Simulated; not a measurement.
System: SbPbBrO₂, space group I4mm (No. 107).

Input file:
```
crystal:
  lattice:
    - [-1.9361945034, 1.9361945034, 6.3783869421]
    - [1.9361945034, -1.9361945034, 6.3783869421]
    - [1.9361945034, 1.9361945034, -6.3783869421]
  atoms:
    - { symbol: Br, position: [0.9982263411, 0.9982263411, 0.0] }
    - { symbol: O, position: [0.7546118661, 0.2546118661, 0.5] }
    - { symbol: O, position: [0.2546118661, 0.7546118661, 0.5] }
    - { symbol: Pb, position: [0.6383410414, 0.6383410414, 0.0] }
    - { symbol: Sb, position: [0.3300098854, 0.3300098854, 0.0] }
basis:
  ecutwfc: 420
  ecutrho_ratio: 4
kpoints:
  mp_grid: { grid: [10, 10, 10] }
hamiltonian:
  xc: pbesol
scf:
  occupations: { method: fixed }
output:
  forces: true
  stress: true
  eigenvalues: true
  polarization: {}
elastic:
  mode: relaxed_ion
  stencil: two_point
```

Launched with:
```bash
dft run input.yaml --threads 8 --pin off --max-ram 15360MiB --backend cpu --events-out ev --progress --plain --runs-dir out
```

Method: plane-wave density functional theory, PAW datasets, fixed occupations: proper piezoelectric stress tensor with relaxed ions (rows x y z of polarisation, columns xx yy zz yz xz xy, engineering shears) from finite strains and Berry phases. Level: PBEsol, no spin polarisation.

PAW set soft_2; wave cutoff 420 eV; k mesh 10×10×10.

Predict the piezoelectric tensor e in Voigt notation.

The largest components, equal in size at 0.812 C/m², are e15 and e24. Five components exceed 1 % of the largest: e15 = −0.812, e24 = −0.812, e31 = −0.489, e32 = −0.489, e33 = −0.555 C/m².

```json
{"": "x", "xx": "0.000", "yy": "0.000", "zz": "0.000", "yz": "0.000", "xz": "-0.812", "xy": "0.000"}
{"": "y", "xx": "0.000", "yy": "0.000", "zz": "0.000", "yz": "-0.812", "xz": "0.000", "xy": "0.000"}
{"": "z", "xx": "-0.489", "yy": "-0.489", "zz": "-0.555", "yz": "0.000", "xz": "0.000", "xy": "0.000"}
```

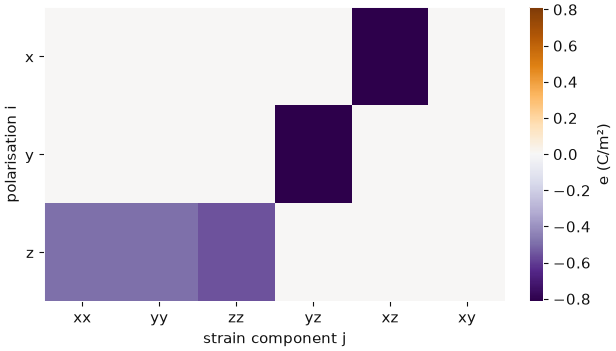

The PBEsol elastic-constant run behind this (5 atoms in its input) took 9.4 min (wall time) on 8 threads of Arm Neoverse V1, with a peak memory of 1.4 GiB. The host was shared, so the time is rough. The program was a development build.
